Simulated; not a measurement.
HfN: single-point calculation (part 1 of 2)

System: HfN (slab, 14 atoms in the cell).
Method: DFT PBE, scalar-relativistic, plane waves, PAW, no spin polarisation.

The structure derives from an entry of the Crystallography Open Database. It belongs to a series of runs on one base structure; here: (1 1 0) slab cut from the bulk. Figures and captions count atoms from 1; the log counts them from 0 in places.

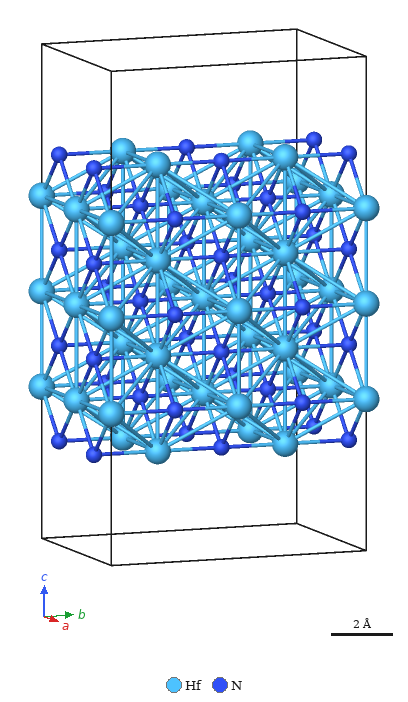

**Figure 1.** The input geometry (ball-and-stick view of the 2 × 2 repeat of the cell, with the vacuum cut short, seen slightly off an axis). An atom can appear more than once, as a periodic image.

## Key numbers

| quantity | value |
| --- | --- |
| outcome | converged |
| electrons treated | 217 |
| free energy | −112755.7517 eV |
| work function, top face | 3.70 eV |
| work function, bottom face | 3.70 eV |
| Fermi energy | 8.618 eV |
| gap on the k-point mesh | none (metallic) |
| work function (upper face) | 3.70 eV |
| largest force (length of the vector) | 1.457 eV/Å |
| hardware | 1 thread of Intel Xeon @ 2.50GHz (Skylake/Cascade Lake), 189 GiB of memory available, shared host |
| wall time | 7.9 min |
| peak memory | 1.2 GiB |

## Remarks

The program warns: the exchange-correlation potential is rough where the density is thin. Spin–orbit coupling is left out, which matters for Hf. The cell holds an odd number of electrons but the run has no spin polarisation.

## The input
```yaml
crystal:
  lattice:
    - [3.2157753968, 0.0, 0.0]
    - [0.0, 4.5477931797, 0.0]
    - [0.0, 0.0, 24.6473261903]
  atoms:
    - { symbol: Hf, position: [0.5, 0.5, 0.3042926418] }
    - { symbol: "N", position: [0.5, 0.0, 0.3042926418] }
    - { symbol: Hf, position: [0.0, 0.0, 0.3695284279] }
    - { symbol: "N", position: [0.0, 0.5, 0.3695284279] }
    - { symbol: Hf, position: [0.5, 0.5, 0.4347642139] }
    - { symbol: "N", position: [0.5, 0.0, 0.4347642139] }
    - { symbol: Hf, position: [0.0, 0.0, 0.5] }
    - { symbol: "N", position: [0.0, 0.5, 0.5] }
    - { symbol: Hf, position: [0.5, 0.5, 0.5652357861] }
    - { symbol: "N", position: [0.5, 0.0, 0.5652357861] }
    - { symbol: Hf, position: [0.0, 0.0, 0.6304715721] }
    - { symbol: "N", position: [0.0, 0.5, 0.6304715721] }
    - { symbol: Hf, position: [0.5, 0.5, 0.6957073582] }
    - { symbol: "N", position: [0.5, 0.0, 0.6957073582] }
basis:
  ecutwfc: 420
kpoints:
  mp_grid: { grid: [11, 8, 1] }
hamiltonian:
  xc: pbe
scf:
  occupations: { method: gaussian, width: 0.1 }
output:
  forces: true
  stress: true
  eigenvalues: true
  write_density: true
  write_potential: true
  elf: true
  volumetric_format: npy
efield:
  axis: 3
  dipole_correction: true
  ramp_width: 0.04
```

Launched with:
```bash
dft run input.yaml --threads 1 --pin off --max-ram 2560MiB --backend cpu --events-out ev --progress --plain --runs-dir out
```

## The program's output
```
Engine: dft, x86_64-unknown-linux-gnu
Pseudopotentials: kind: paw
Pseudopotential: Hf, paw, valence charge 26, recommended cutoff 420 eV (normal), Hf.paw
Pseudopotential: N, paw, valence charge 5, recommended cutoff 420 eV (normal), N.paw
Functional definition: PBE
  parameter kappa = 0.804
  parameter beta = 0.06672455060314922
  exchange = pbe_x(kappa = kappa, mu = beta*pi^2/3)
  correlation = pbe_c(beta = beta)
Crystal: 14 atoms, lattice volume = 360.459 Å³
Basis set: ecut = 420 eV, 7107 PW (Γ), exchange–correlation on 48×64×360 points (8 copies of the dense FFT grid, shifted against one another)
Bands: 131, of which v1, the nominal top of the filled ones, is band 109 counted from 1 (108 counted from 0)
Symmetry: 4 space group operations
k-points: 30 of 88
Non-local potential: Hf, projectors of the file, l = 0: 3, l = 1: 2, l = 2: 2, l = 3: 3
Non-local potential: N, projectors of the file, l = 0: 2, l = 1: 2, l = 2: 1
PAW form: soft (Blöchl's): semilocal exchange-correlation on the pseudo side does not see the compensation charge
PAW one-centre angular grid: Hf, 590 points (default); XC on 64 Gauss nodes
PAW one-centre angular grid: N, 110 points (default); XC on 64 Gauss nodes
Initial density: superposition of atomic densities (neutral atoms: chi_scale 0, normalization atom), corrected by the library's trained network
Initial wavefunctions: pseudopotential atomic-orbital guess
Functional: x = pbe(κ = 0.804, μ = 0.2195149727645171), c = pbe(β = 0.06672455060314922)
SCF iter   1: F=—  HF=-112755.763838 eV  |F-HF|=—  |Δ(HF+E_count)|=         —  Δρ=5.18e-3  dr2=5.50e-1  ethr=1.77e-3  p=0.000 e·Å  D=4.01e-13 V/Å  ΔV_dip=-0.00 eV  dr2_dipole=4.04e-7  V_vac-E_F(+/−)=3.71/3.71 eV  ⟨swp⟩=6.0  Hψ=14745  notcnv=0  defer=29
efield: sawtooth ramp at fractional position 0.9800 (placed from the atoms, in the widest stretch of the axis that holds none; the zero of the levels goes with the place), width 0.0400; the density the first Hamiltonian is built on has a dipole p = 0.000 e·Å; the dipole correction subtracts the counter field D = 4.01e-13 V/Å, which shifts the + side's vacuum level by -0.00 eV against the − side's; the planar-averaged density in the ramp window peaks in size at 1.7e-5 e/Å³
preconditioner: auto → LDOS  [metal: Δε(μ)=0.001 eV  Ē_g=17.501 eV  σ=0.100 eV  W_gap=0.01  n_scr=98 (ndim 8)  ℏωp=27.9 eV  f_vac=0.491  D(μ)=6.87/eV (n_scr^D=32)  β→1.0]
SCF iter   2: F=—  HF=-112755.761656 eV  |F-HF|=—  |Δ(HF+E_count)|=   2.18e-3  Δρ=4.04e-3  dr2=6.04e-2  ethr=2.54e-4  p=-0.000 e·Å  D=-8.49e-6 V/Å  ΔV_dip=0.00 eV  dr2_dipole=1.72e-6  V_vac-E_F(+/−)=3.71/3.71 eV  ⟨swp⟩=2.0  Hψ=6092  notcnv=0  defer=387
SCF iter   3: F=—  HF=-112755.752792 eV  |F-HF|=—  |Δ(HF+E_count)|=   8.86e-3  Δρ=1.16e-3  dr2=6.49e-3  ethr=2.79e-5  p=-0.000 e·Å  D=-5.26e-6 V/Å  ΔV_dip=0.00 eV  dr2_dipole=3.24e-8  V_vac-E_F(+/−)=3.71/3.70 eV  ⟨swp⟩=2.5  Hψ=5998  notcnv=0  defer=387
SCF iter   4: F=—  HF=-112755.751703 eV  |F-HF|=—  |Δ(HF+E_count)|=   1.09e-3  Δρ=2.73e-4  dr2=6.14e-4  ethr=2.99e-6  p=-0.000 e·Å  D=-4.11e-6 V/Å  ΔV_dip=0.00 eV  dr2_dipole=1.27e-8  V_vac-E_F(+/−)=3.71/3.71 eV  ⟨swp⟩=3.0  Hψ=7775  notcnv=0  defer=387
SCF iter   5: F=—  HF=-112755.751707 eV  |F-HF|=—  |Δ(HF+E_count)|=   4.13e-6  Δρ=1.27e-4  dr2=3.97e-5  ethr=2.83e-7  p=-0.000 e·Å  D=-2.78e-6 V/Å  ΔV_dip=0.00 eV  dr2_dipole=9.69e-9  V_vac-E_F(+/−)=3.71/3.71 eV  ⟨swp⟩=2.1  Hψ=6551  notcnv=0  defer=387
SCF iter   6: F=—  HF=-112755.751692 eV  |F-HF|=—  |Δ(HF+E_count)|=   1.54e-5  Δρ=6.21e-5  dr2=7.86e-6  ethr=1.83e-8  p=-0.000 e·Å  D=-1.44e-6 V/Å  ΔV_dip=0.00 eV  dr2_dipole=2.82e-10  V_vac-E_F(+/−)=3.71/3.71 eV  ⟨swp⟩=2.9  Hψ=7796  notcnv=0  defer=193
SCF iter   7: F=—  HF=-112755.751708 eV  |F-HF|=—  |Δ(HF+E_count)|=   1.60e-5  Δρ=2.32e-5  dr2=2.16e-6  ethr=3.62e-9  p=-0.000 e·Å  D=-5.87e-7 V/Å  ΔV_dip=0.00 eV  dr2_dipole=1.48e-12  V_vac-E_F(+/−)=3.70/3.70 eV  ⟨swp⟩=2.7  Hψ=7091  notcnv=0  defer=176
SCF iter   8: F=—  HF=-112755.751710 eV  |F-HF|=—  |Δ(HF+E_count)|=   2.75e-6  Δρ=7.17e-6  dr2=1.95e-7  ethr=9.96e-10  p=-0.000 e·Å  D=-2.13e-7 V/Å  ΔV_dip=0.00 eV  dr2_dipole=7.16e-12  V_vac-E_F(+/−)=3.70/3.70 eV  ⟨swp⟩=2.5  Hψ=6673  notcnv=0  defer=176
SCF iter   9: F=-112755.751711 eV  HF=-112755.751711 eV  |F-HF|=5.41e-8  |Δ(HF+E_count)|=   3.25e-7  Δρ=2.45e-6  dr2=5.15e-8  ethr=4.61e-11  p=-0.000 e·Å  D=-8.86e-8 V/Å  ΔV_dip=0.00 eV  dr2_dipole=2.07e-11  V_vac-E_F(+/−)=3.70/3.70 eV  ⟨swp⟩=21.5  Hψ=44179  notcnv=0
SCF 1 converged in 9 iterations: F = -112755.751711 eV  dr2 = 5.15e-8
  greatest PAW one-centre occupation: 0.998 electrons in one spin orbital (limit 2), on the Hf atom at site 2 (counted from 0), in its partial waves of l = 0
WARN: The output density's exchange-correlation potential varies sharply where the density is thin. Do not read a vacuum level from v_tot or v_xc, or from such a field of the output density. On a cell that repeats whose density bears no net charge and no dipole along the vacuum's axis use v_es (v_loc + v_h of the components); under efield.dipole_correction with no amplitude use v_es + v_field, which holds any external_charges[].barrier, or the levels of the report's work_function block, which leave it out; under a non-zero efield.amplitude the vacuum is tilted and has no level; on a cell that repeats and bears such a dipole with no correction it is tilted too, and efield.dipole_correction with no amplitude gives each side of its ramp a level where efield: is served; in a cell that repeats whose density bears a net charge (total_charge, or a fill off its count) it is curved and has none; of a slab under crystal.periodic whose density bears no net charge use v_es, which has a level on each side, short of where the two are joined; of another it falls or rises all the way out and has none; of a slab beside external_charges read slab_vacuum_level instead, which it has where they leave it neutral. The grid or the basis barely resolves most such structure, and the values can differ between equally converged runs; as a rule a tighter scf.convergence.dr2_threshold does not remove it. Where the density itself ripples (under the LDA too) a higher basis.ecutwfc lessens it. The files hold the spikes' plane waves up to the density's cutoff. Files: v_tot_of_output_density and the like, and their columns of v_z.tsv (output.write_potential); v_xc_of_output_density and the like, and their columns of v_comp_z.tsv (output.write_potential_components). Measured: with its Gaussian average of σ = 0.25 Å subtracted twice, the exchange-correlation potential is over 0.1 eV at 731 of the grid points where the equally averaged density (valence and model cores) is under 1e-3 e/Å³, and 0.855 eV at the most among them, at an averaged density of 2.8e-7 e/Å³. The input density's (outcome.potential() and, of a run that writes arrays, v_tot and v_xc) is over 0.1 eV, so measured, at 100 points of its own thin density, 0.178 eV at the most. See output.write_potential in the manual, Limitations
SCF converged after 9 iterations
Free energy (F): -112755.751711 eV
Harris-Foulkes:  -112755.751711 eV  (|F-HF|=5.41e-8)
Internal energy: -112755.719824 eV  (E = F + TS)
E sigma→0 (E₀):  -112755.735767 eV
Entropy (-TS):   -0.031887 eV (-2.278 meV/atom)
Fermi energy:    8.618371 eV
Dipole field:    D = -0.000005 V/Å  (p = -0.000009 e·Å, saw-weighted, corrected)
Work function:   Φ+ = 3.7019 eV   Φ− = 3.7018 eV
Levels:          The Fermi level and band energies are counted from a zero that moves with the ramp; work functions are not
--- Per-component energies (eV) ---
  E_band       = -2000.117377
  E_kinetic    = 3867.917048
  E_local      = -390518.988434  (includes V_loc(G=0)·N_el)
  E_nonlocal   = -8391.105326
  E_hartree    = 192800.689215
  E_xc         = -2520.878971
  E_vxc        = -2399.178899  (∫ρ·V_xc dr)
  E_paw        = -49378.012910  (= ΣΔE_a)
  E_vpaw       = 9840.007204  (= ΣTr[D̂ρ^β])
  E_aug_tail   = 0.000663  (compensation charges beyond the density's cutoff)
  E_efield     = 0.000000  (sawtooth field / dipole correction)
  E_vefield    = 0.000000  (∫n·V_field dr)
  E_ewald      = 141384.658890
  E_smearing   = -0.031887  (= −TS)
  E_closure    = -0.000000  (closes the sum)
  Σ components = -112755.751711   (vs F -112755.751711, Δ=0.00e0)
--- Forces (eV/Å), atoms counted from 1 ---
  atom   1  Hf     0.00000000     0.00000000     0.66879181
  atom   2  N      0.00000000     0.00000000     1.13004769
  atom   3  Hf     0.00000000     0.00000000    -1.45666964
  atom   4  N      0.00000000     0.00000000    -0.48383273
  atom   5  Hf     0.00000000     0.00000000    -0.40724148
  atom   6  N      0.00000000     0.00000000     0.20043320
  atom   7  Hf     0.00000000     0.00000000    -0.00000025
  atom   8  N      0.00000000     0.00000000     0.00000047
  atom   9  Hf     0.00000000     0.00000000     0.40724215
  atom  10  N      0.00000000     0.00000000    -0.20043351
  atom  11  Hf     0.00000000     0.00000000     1.45667088
  atom  12  N      0.00000000     0.00000000     0.48383347
  atom  13  Hf     0.00000000     0.00000000    -0.66879261
  atom  14  N      0.00000000     0.00000000    -1.13004652
  max |Σ_I F_I| component: 2.95e-6 eV/Å
--- Stress (GPa, compression-positive) ---
       -0.916692       0.000000       0.000000
        0.000000      -6.292858       0.000000
        0.000000       0.000000      -1.871132
  P = ⅓ Tr σ = -3.0269 GPa (-30.269 kbar)
--- Band table (eV; the first three rows and the last of 30) ---
```
